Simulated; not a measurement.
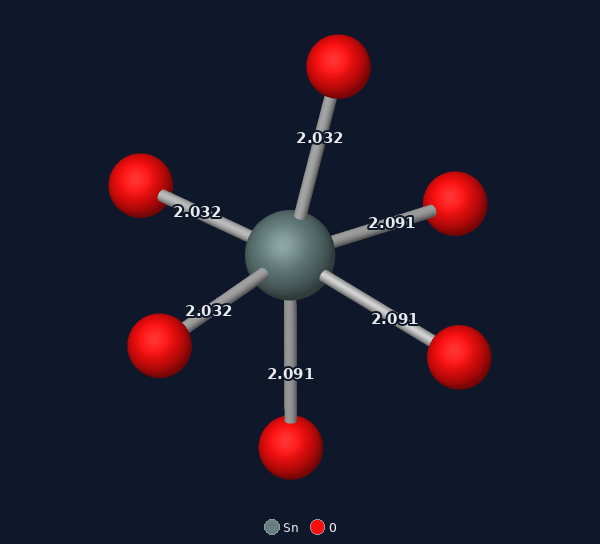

The surroundings of site Sn1 (at 0.667, 0.333, 0.331) in ZnSnO3 in space group R3c, with bond lengths in Å.

Source of the atomic positions: coordinates from a relaxation with the program, DFT LDA, scalar-relativistic, plane waves, PAW.

```yaml
crystal:
  lattice:
    - [5.22562, 0.00000, 0.00000]
    - [-2.61281, 4.52552, 0.00000]
    - [0.00000, 0.00000, 13.86241]
  atoms:
    - { symbol: Zn, position: [0.66667, 0.33333, 0.04874] }
    - { symbol: Zn, position: [0.00000, 0.00000, 0.21541] }
    - { symbol: Sn, position: [0.66667, 0.33333, 0.33090] }
    - { symbol: Sn, position: [0.33333, 0.66667, 0.16423] }
    - { symbol: O, position: [0.29905, 0.99250, 0.09614] }
    - { symbol: O, position: [0.69345, 0.70095, 0.09614] }
    - { symbol: O, position: [0.00750, 0.30655, 0.09614] }
    - { symbol: O, position: [0.34083, 0.36762, 0.26281] }
    - { symbol: O, position: [0.63238, 0.97321, 0.26281] }
    - { symbol: O, position: [0.02679, 0.65917, 0.26281] }
    - { symbol: Zn, position: [0.33333, 0.66667, 0.38207] }
    - { symbol: Zn, position: [0.66667, 0.33333, 0.54874] }
    - { symbol: Sn, position: [0.33333, 0.66667, 0.66423] }
    - { symbol: Sn, position: [0.00000, 0.00000, 0.49757] }
    - { symbol: O, position: [0.96571, 0.32583, 0.42948] }
    - { symbol: O, position: [0.36012, 0.03429, 0.42948] }
    - { symbol: O, position: [0.67417, 0.63988, 0.42948] }
    - { symbol: O, position: [0.00750, 0.70095, 0.59614] }
    - { symbol: O, position: [0.29905, 0.30655, 0.59614] }
    - { symbol: O, position: [0.69345, 0.99250, 0.59614] }
    - { symbol: Zn, position: [0.00000, 0.00000, 0.71541] }
    - { symbol: Zn, position: [0.33333, 0.66667, 0.88207] }
    - { symbol: Sn, position: [0.00000, 0.00000, 0.99757] }
    - { symbol: Sn, position: [0.66667, 0.33333, 0.83090] }
    - { symbol: O, position: [0.63238, 0.65917, 0.76281] }
    - { symbol: O, position: [0.02679, 0.36762, 0.76281] }
    - { symbol: O, position: [0.34083, 0.97321, 0.76281] }
    - { symbol: O, position: [0.67417, 0.03429, 0.92948] }
    - { symbol: O, position: [0.96571, 0.63988, 0.92948] }
    - { symbol: O, position: [0.36012, 0.32583, 0.92948] }
```

Bond valence s = exp((R0 − d)/b), R0 fitted to published crystal structures with b = 0.37 Å; R0 in Å: Sn2+–O 1.962; Sn4+–O 1.887.

Which oxidation state of Sn do these bonds support?

With the Sn2+ parameters the computed sum is 3 × 0.828 + 3 × 0.706 = 4.60. With the Sn4+ parameters the computed sum is 3 × 0.676 + 3 × 0.576 = 3.76. The sum matches its own assumption best for Sn4+, which also balances the formula's charge.

Further R0 (Å): Zn2+–O 1.689.

And over the whole structure?

```tsv
site	x, y, z	formal valence	bond-valence sum	difference
Zn1	0.667, 0.333, 0.049	+2	2.07	0.07
Sn1	0.667, 0.333, 0.331	+4	3.84	-0.16
O1	0.299, 0.992, 0.096	−2	1.97	-0.03
```

These sums include all anions within 5 Å. The global instability index (root mean square of the differences over all atoms) is 0.08 v.u.: little strain. Cells relaxed with LDA tend to have short bonds, which raises the sums.

Timing: the LDA cell relaxation behind this (10 atoms in its input) needed 60 s (wall time) on 2 threads of Arm Neoverse V1, with a peak memory of 0.46 GiB. The command was `dft run input.yaml --threads 2 --pin off --max-ram 5120MiB --backend cpu --events-out ev --progress --plain --runs-dir out`. The host was shared, and the program was a development build.
